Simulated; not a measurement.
Density-of-states calculation, with input and output: AlN

The run: density-of-states calculation of AlN (P6₃mc, 4 atoms in the cell). Method and program: DFT PBE0 form with exact-exchange fraction 0.5, scalar-relativistic, plane waves, PAW, no spin polarisation.

The structure derives from an entry of the Crystallography Open Database. Figures and captions count atoms from 1; the log counts them from 0 in places.

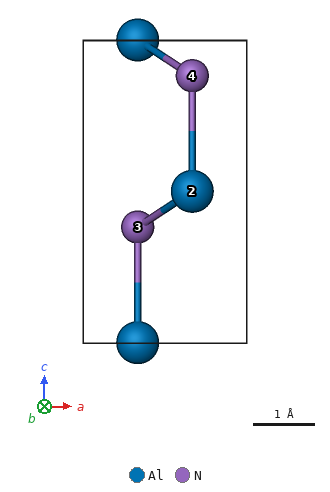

Figure 1. The structure as given in the input (ball-and-stick view of the cell of the calculation, along the b axis; atoms are numbered from 1 in the order of the input). An atom can appear more than once, as a periodic image.

## Summary

| quantity | value |
| --- | --- |
| outcome | converged |
| space group (tolerance 0.01 Å) | P6₃mc (186) |
| electrons treated | 16 |
| free energy | −1851.4089 eV |
| Fermi energy | 8.756 eV |
| gap on the k-point mesh | 8.48 eV |
| pressure | −6.29 GPa |
| largest force (length of the vector) | 0.004 eV/Å |
| hardware | 4 threads of Arm Neoverse V2, 24 GiB of memory available, shared host |
| wall time | 9.2 s (CPU time 32 s) |
| peak memory | 0.94 GiB |

## Notes

The program warns: the exchange loop's threshold is looser than advised for the stress; the SCF threshold is looser than advised for the printed stress. The cell is under a tension of 6.3 GPa at this level, so it is not at its volume of zero pressure.

## The input
```yaml
crystal:
  lattice:
    - [3.110760629, 0.0, 0.0]
    - [-1.5553803145, 2.6939977298, 0.0]
    - [0.0, 0.0, 4.9787706144]
  atoms:
    - { symbol: Al, position: [0.3333333333, 0.6666666667, 0.0015708995] }
    - { symbol: Al, position: [0.6666666667, 0.3333333333, 0.5015708995] }
    - { symbol: "N", position: [0.3333333333, 0.6666666667, 0.3834291005] }
    - { symbol: "N", position: [0.6666666667, 0.3333333333, 0.8834291005] }
basis:
  ecutwfc: 420
  ecutrho_ratio: 4
kpoints:
  mp_grid: { grid: [6, 6, 4] }
hamiltonian:
  xc: { exchange: pbe, correlation: pbe, exx: { coeff: 0.5 } }
scf:
  occupations: { method: gaussian, width: 0.05 }
  n_extra_bands: 11
output:
  forces: true
  stress: true
  eigenvalues: true
  populations: true
  dos: { projected: true, de: 0.02 }
  write_density: true
  write_potential: true
  elf: true
  volumetric_format: npy
```

Launch command:
```bash
dft run input.yaml --threads 4 --pin off --max-ram 8192MiB --backend cpu --events-out ev --progress --plain --runs-dir out
```

## Output
```
Warning: output.stress: scf.convergence.dr2_threshold = 1e-7 eV (the SCF's general default) is looser than the 4e-10 eV advised for a printed stress (1e-10 eV for each atom of the cell: 4). What an SCF threshold leaves in a stress goes as its square root, and in the free energy as the threshold itself, and one threshold admits the most on a small cell: of the crystals measured, under no hybrid functional and no lock of the moments, on runs that ended without the residual-converged pass, on stresses that held no estimate of that error, the worst erred by over 100 MPa in a component at 1e-7 eV an atom and by under 5 at 1e-10. Set scf.convergence.dr2_threshold to 4e-10 eV or tighter. The threshold is an SCF's pass mark: one that does not reach it within its budget of iterations ends unconverged, or closes short of it on a stop that the run arms, and scf.convergence.dr2_threshold's page says what that costs each kind of run
Warning: output.stress: scf.exx.energy_threshold = 1e-6 eV is looser than the 4e-8 eV advised for a stress under a hybrid functional (1e-8 eV for each atom of the cell: 4). Every SCF of the exchange loop can meet its threshold on dr2 while the loop round them stops early: no threshold on dr2 bounds what that leaves in the stress. Set scf.exx.energy_threshold to 4e-8 eV or tighter. The threshold is the loop's pass mark: a loop that does not reach it within its budget of cycles ends unconverged, and scf.exx.energy_threshold's page has the law
scf.n_extra_bands = 11 over 8 filled bands (N_el = 16.0): the run solves 19 bands
Engine: dft, aarch64-unknown-linux-gnu
Pseudopotentials: kind: paw
Pseudopotential: Al, paw, valence charge 3, recommended cutoff 420 eV (normal), Al.paw
Pseudopotential: N, paw, valence charge 5, recommended cutoff 420 eV (normal), N.paw
Functional definition: unnamed
  parameter a_1 = 0.5
  exchange = (1 - a_1)*pbe_x + a_1*exact_x
  correlation = pbe_c
Crystal: 4 atoms, lattice volume = 41.724 Å³
Basis set: ecut = 420 eV, 809 PW (Γ), exchange–correlation on 48×48×72 points (8 copies of the dense FFT grid, shifted against one another)
Bands: 19, of which v1, the nominal top of the filled ones, is band 8 counted from 1 (7 counted from 0)
Symmetry: 12 space group operations
Space group: P63mc (ITA 186), of the structure as read, at distance tolerance 3.5e-5 Å
k-points: 21 of 144 (time reversal used)
Non-local potential: Al, projectors of the file, l = 0: 2, l = 1: 2, l = 2: 1
Non-local potential: N, projectors of the file, l = 0: 2, l = 1: 2, l = 2: 1
PAW form: soft (Blöchl's): semilocal exchange-correlation on the pseudo side does not see the compensation charge
PAW frozen core: Al, regenerated for the run's functional, and the local potential with it (the file was generated under x = pbe(κ = 0.804, μ = 0.2195149727645171), c = pbe(β = 0.06672455060314922))
PAW frozen core: N, regenerated for the run's functional, and the local potential with it (the file was generated under x = pbe(κ = 0.804, μ = 0.2195149727645171), c = pbe(β = 0.06672455060314922))
PAW one-centre angular grid: Al, 110 points (default); XC on 64 Gauss nodes
PAW one-centre angular grid: N, 110 points (default); XC on 64 Gauss nodes
Initial density: superposition of atomic densities (neutral atoms: chi_scale 0, normalization atom), corrected by the library's trained network
Initial wavefunctions: pseudopotential atomic-orbital guess
Functional: x = pbe(κ = 0.804, μ = 0.2195149727645171), c = pbe(β = 0.06672455060314922), warm-up for x = 0.5 pbe(κ = 0.804, μ = 0.2195149727645171) + 0.5 exact, c = pbe(β = 0.06672455060314922)
SCF iter   1: F=—  HF=-1848.474854 eV  |F-HF|=—  |Δ(HF+E_count)|=         —  Δρ=9.57e-4  dr2=2.37e-4  ethr=1.77e-3  ⟨swp⟩=2.0  Hψ=2856  notcnv=0
preconditioner: auto → none  [insulator: Δε(μ)=4.199 eV  Ē_g=17.207 eV  σ=0.050 eV  W_gap=1.00  n_scr=2 (ndim 8)  ℏωp=23.0 eV  f_vac=0.000  D(μ)=0.00/eV (n_scr^D=0)]
SCF iter   2: F=-1848.475011 eV  HF=-1848.474964 eV  |F-HF|=4.68e-5  |Δ(HF+E_count)|=   1.10e-4  Δρ=4.55e-4  dr2=4.64e-5  ethr=1.48e-6  ⟨swp⟩=3.2  Hψ=660  notcnv=0  defer=12
SCF 1 stopped early in 2 iterations: F = -1848.475011 eV  dr2 = 4.64e-5
  greatest PAW one-centre occupation: 0.788 electrons in one spin orbital (limit 2), on the N atom at site 3 (counted from 0), in its partial waves of l = 0
Initial density: handed on by an earlier stage of this run
Initial wavefunctions: those handed on with the density
Functional: x = 0.5 pbe(κ = 0.804, μ = 0.2195149727645171) + 0.5 exact, c = pbe(β = 0.06672455060314922)
Frozen-core exchange: fock
SCF iter   1: F=—  HF=-1851.378457 eV  |F-HF|=—  |Δ(HF+E_count)|=         —  Δρ=1.11e-2  dr2=2.36e-2  ethr=2.90e-6  ⟨swp⟩=7.6  Hψ=2093  notcnv=0
preconditioner: auto → none  [insulator: Δε(μ)=8.253 eV  Ē_g=23.207 eV  σ=0.050 eV  W_gap=1.00  n_scr=2 (ndim 8)  ℏωp=23.0 eV  f_vac=0.000  D(μ)=0.00/eV (n_scr^D=0)]
SCF iter   2: F=—  HF=-1851.366452 eV  |F-HF|=—  |Δ(HF+E_count)|=   1.20e-2  Δρ=4.85e-3  dr2=6.37e-3  ethr=2.90e-6  ⟨swp⟩=3.2  Hψ=950  notcnv=0
iter 3 solved again at ethr=3.29e-8 eV; its pass at ethr=2.90e-6 eV (dr2=5.27e-6 eV) is discarded
SCF iter   3: F=—  HF=-1851.363561 eV  |F-HF|=—  |Δ(HF+E_count)|=   2.89e-3  Δρ=1.36e-4  dr2=9.03e-3  ethr=3.29e-8  ⟨swp⟩=3.2  Hψ=1665  notcnv=0
SCF iter   4: F=—  HF=-1851.407213 eV  |F-HF|=—  |Δ(HF+E_count)|=   4.37e-2  Δρ=1.84e-3  dr2=1.90e-3  ethr=3.29e-8  ⟨swp⟩=5.0  Hψ=1575  notcnv=0
SCF iter   5: F=—  HF=-1851.408737 eV  |F-HF|=—  |Δ(HF+E_count)|=   1.52e-3  Δρ=5.60e-4  dr2=1.70e-4  ethr=3.29e-8  ⟨swp⟩=4.9  Hψ=1125  notcnv=0
SCF iter   6: F=-1851.408757 eV  HF=-1851.408759 eV  |F-HF|=2.33e-6  |Δ(HF+E_count)|=   2.24e-5  Δρ=1.81e-4  dr2=1.00e-5  ethr=3.29e-8  ⟨swp⟩=4.2  Hψ=918  notcnv=0  defer=1
SCF 2 stopped early in 6 iterations: F = -1851.408757 eV  dr2 = 1.00e-5
  Residual-converged pass: ⟨swp⟩=3.0  Hψ=736  notcnv=0  max |occ|·‖R‖ = 4.5e-6 eV (tolerance 6.7e-6 eV)  dr2=1.01e-5  dr2_onsite=2.49e-6  max |Δocc| = 0.0e0
hybrid outer 1: dexx = +5.508e-2 eV, tail = 1.40e-4 eV
Frozen-core exchange: fock
SCF iter   1: F=—  HF=-1851.408925 eV  |F-HF|=—  |Δ(HF+E_count)|=         —  Δρ=1.80e-4  dr2=8.95e-6  ethr=4.37e-6  ⟨swp⟩=3.4  Hψ=884  notcnv=0
preconditioner: auto → none  [insulator: Δε(μ)=8.479 eV  Ē_g=23.229 eV  σ=0.050 eV  W_gap=1.00  n_scr=2 (ndim 8)  ℏωp=23.0 eV  f_vac=0.000  D(μ)=0.00/eV (n_scr^D=0)]
SCF iter   2: F=—  HF=-1851.408924 eV  |F-HF|=—  |Δ(HF+E_count)|=   9.24e-7  Δρ=3.52e-5  dr2=3.19e-7  ethr=5.18e-8  ⟨swp⟩=3.1  Hψ=689  notcnv=0  defer=1
SCF iter   3: F=—  HF=-1851.408925 eV  |F-HF|=—  |Δ(HF+E_count)|=   9.84e-7  Δρ=3.64e-5  dr2=4.77e-7  ethr=1.00e-9  ⟨swp⟩=4.2  Hψ=1004  notcnv=0  defer=1
SCF iter   4: F=—  HF=-1851.408925 eV  |F-HF|=—  |Δ(HF+E_count)|=   1.72e-7  Δρ=1.21e-5  dr2=3.25e-8  ethr=1.00e-9  ⟨swp⟩=3.4  Hψ=735  notcnv=0  defer=3
SCF iter   5: F=-1851.408925 eV  HF=-1851.408925 eV  |F-HF|=1.04e-9  |Δ(HF+E_count)|=  3.14e-10  Δρ=2.52e-6  dr2=1.90e-9  ethr=1.62e-10  ⟨swp⟩=3.9  Hψ=838  notcnv=0  defer=4
SCF 3 converged in 5 iterations: F = -1851.408925 eV  dr2 = 1.90e-9
  Residual-converged pass: ⟨swp⟩=3.0  Hψ=733  notcnv=0  max |occ|·‖R‖ = 5.4e-7 eV (tolerance 6.3e-7 eV)  dr2=1.87e-9  dr2_onsite=2.84e-10  max |Δocc| = 0.0e0
hybrid outer 2: dexx = +3.337e-6 eV, tail = 1.32e-7 eV, Δε = 4.48e-3 eV (about 1.68e-4 eV left of the loop's levels), ΔF = 1.46e-3 eV/Å (tail 7.38e-4)
Frozen-core exchange: fock
SCF iter   1: F=—  HF=-1851.408926 eV  |F-HF|=—  |Δ(HF+E_count)|=         —  Δρ=1.44e-5  dr2=5.08e-8  ethr=4.13e-9  ⟨swp⟩=5.2  Hψ=1061  notcnv=0
preconditioner: auto → none  [insulator: Δε(μ)=8.479 eV  Ē_g=23.230 eV  σ=0.050 eV  W_gap=1.00  n_scr=2 (ndim 8)  ℏωp=23.0 eV  f_vac=0.000  D(μ)=0.00/eV (n_scr^D=0)]
SCF iter   2: F=-1851.408926 eV  HF=-1851.408926 eV  |F-HF|=1.48e-9  |Δ(HF+E_count)|=   1.66e-8  Δρ=4.31e-6  dr2=3.21e-9  ethr=3.04e-10  ⟨swp⟩=2.4  Hψ=581  notcnv=0  defer=3
SCF 4 converged in 2 iterations: F = -1851.408926 eV  dr2 = 3.21e-9
  Residual-converged pass: ⟨swp⟩=3.0  Hψ=735  notcnv=0  max |occ|·‖R‖ = 6.8e-7 eV (tolerance 1.0e-6 eV)  dr2=3.31e-9  dr2_onsite=3.23e-10  max |Δocc| = 0.0e0
```

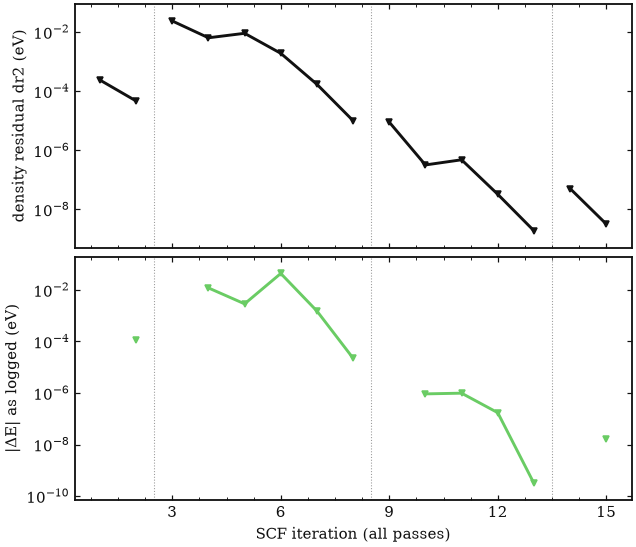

Figure 2. Convergence of the self-consistent field: density residual dr2 and size of the energy change against the SCF iteration. The run starts with a semilocal functional; after that each stretch between dotted lines is one SCF of the hybrid functional between two exact rebuilds of the exchange operator by the outer loop. Early passes are stopped at a loose threshold. The passes take 2, 6, 5 and 2 iterations.

```
hybrid outer 3: dexx = +8.179e-9 eV, tail = 7.22e-9 eV, Δε = 5.03e-5 eV (about 1.34e-5 eV left of the loop's levels), ΔF = 5.62e-6 eV/Å (tail 1.68e-4)
hybrid SCF converged: 3 outer / 13 inner (+2 warm-up), last move |dexx| = 8.18e-9 eV, tail = 7.22e-9 eV
Stability not checked: this state was not tested for a lower state beside it, because the functional holds exact exchange (a hybrid, or Hartree-Fock), whose exchange loop this test does not read (fock_operator; see scf.lower_state_search)
Free energy (F): -1851.408926 eV
Frozen-core exchange: fock
Harris-Foulkes:  -1851.408926 eV  (|F-HF|=1.48e-9)
Internal energy: -1851.408926 eV  (E = F + TS)
E sigma→0 (E₀):  -1851.408926 eV
Fermi energy:    8.755966 eV
--- Per-component energies (eV) ---
  E_band       = -28.113186
  E_kinetic    = 321.265343
  E_local      = -446.721101  (includes V_loc(G=0)·N_el)
  E_nonlocal   = 106.329207
  E_hartree    = 156.870002
  E_xc         = -111.985982
  E_vxc        = -119.190327  (∫ρ·V_xc dr)
  E_exx        = -85.302424  (= α·E_x^exact, valence–valence)
  E_paw        = -1199.560703  (= ΣΔE_a)
  E_vpaw       = -32.932408  (= ΣTr[D̂ρ^β])
  E_aug_tail   = 0.000191  (compensation charges beyond the density's cutoff)
  E_ewald      = -592.042238
  E_core_change = -0.261227  (= ΣΔE_core)
  E_smearing   = -0.000000  (= −TS)
  E_closure    = 0.000007  (closes the sum)
  Σ components = -1851.408926   (vs F -1851.408926, Δ=2.27e-13)
--- Forces (eV/Å), atoms counted from 1 ---
  atom   1  Al    -0.00000000    -0.00000000    -0.00394053
  atom   2  Al    -0.00000000     0.00000000    -0.00394053
  atom   3  N     -0.00000000     0.00000000     0.00392368
  atom   4  N      0.00000000    -0.00000000     0.00392368
  max |Σ_I F_I| component: 3.37e-5 eV/Å
--- Stress (GPa, compression-positive) ---
       -6.318954       0.000000       0.000000
        0.000000      -6.318954       0.000000
        0.000000       0.000000      -6.227189
  P = ⅓ Tr σ = -6.2884 GPa (-62.884 kbar)
--- Band table (eV; the first three rows and the last of 21) ---
  k-point 0: bands = ["-13.6752", "-11.2694", "-2.4881", "3.4642", "3.4642", "4.2518", "4.2518", "4.5163", "12.9956", "15.7218", "20.3839", "20.5005", "20.5005", "22.6659", "22.7745", "22.7745", "24.0072", "24.0072", "24.2177"]
  k-point 1: bands = ["-13.4065", "-11.7466", "-1.5555", "3.1762", "3.5724", "3.5724", "4.1284", "4.1284", "14.0368", "15.8630", "19.9283", "20.4513", "20.4513", "21.2000", "21.8893", "21.8893", "25.1211", "25.1211", "25.6285"]
  k-point 2: bands = ["-12.6711", "-12.6711", "0.6578", "0.6578", "3.8429", "3.8429", "3.8429", "3.8429", "15.5331", "15.5331", "19.8055", "19.8055", "20.8344", "20.8344", "20.8344", "20.8344", "27.6542", "27.6542", "27.7182"]
  k-point 20: bands = ["-10.8264", "-10.8264", "-1.1262", "-1.1262", "0.0175", "0.0175", "3.5653", "3.5653", "16.4400", "16.4400", "16.9127", "16.9127", "21.9939", "21.9939", "23.2256", "23.2256", "26.0663", "26.0663", "28.2826"]
--- Löwdin populations: 4 sites ---
  site symbol       q [e]
     0     Al      1.8326
     1     Al      1.8326
     2      N      6.0913
     3      N      6.0913
  spilling = 0.009511 (of n_electrons = 16.000000)
```

## File populations.tsv
```
# site	symbol	l	j	q
# orbitals = lowdin
# n_electrons = 16.000000
# spilling = 0.009511
0	Al	0_3S	-	0.526301
0	Al	1_3P	-	1.306282
1	Al	0_3S	-	0.526301
1	Al	1_3P	-	1.306282
2	N	0_2S	-	1.387187
2	N	1_2P	-	4.704144
3	N	0_2S	-	1.387187
3	N	1_2P	-	4.704144
```

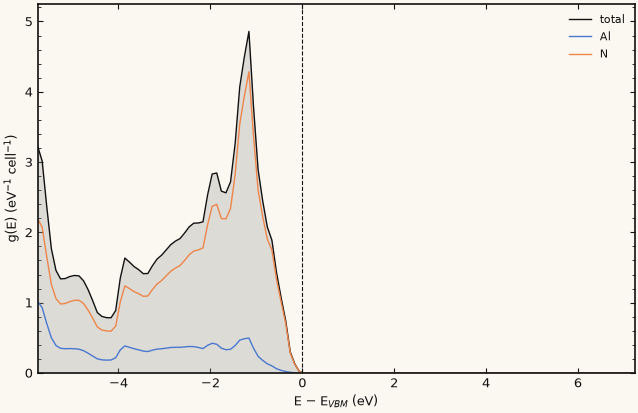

Figure 3. Density of states (projected on Löwdin-orthogonalised atomic shells), with energies from the valence-band top. There is a gap of 8.48 eV on the k-point mesh.

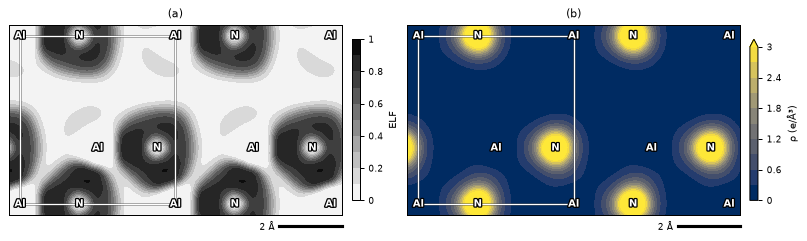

Figure 4. (a) electron localisation function; (b) valence electron density on the (110) plane of the conventional cell. The section cuts through Al and N sites. Al–N (1.89 Å): ρ is about 0.7 e/Å³ halfway; the ELF peaks at about 0.90 between the atoms (a shared but strongly polarised pair). Away from the nuclei the density in this plane falls to 0.04 e/Å³ at its lowest. The plotted fields are those of the smooth pseudo-waves, so they aren't physical inside the PAW spheres.

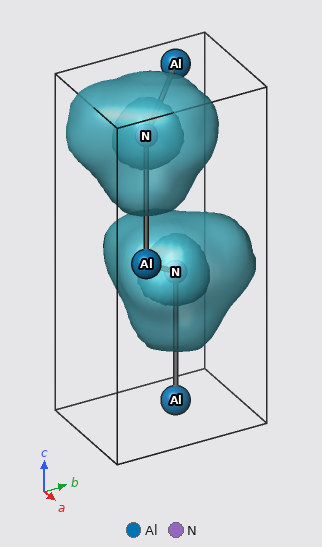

Figure 5. Isosurface of the ELF at 0.75 (cyan), seen slightly off an axis. Only the valence region is drawn (cores and ρ < 0.01 e/Å³ removed). Sticks mark near contacts. The outline is the cell set on symmetry axes. Profiles from the grid: Al–N (1.89 Å): the ELF is about 0.90 at the midpoint.
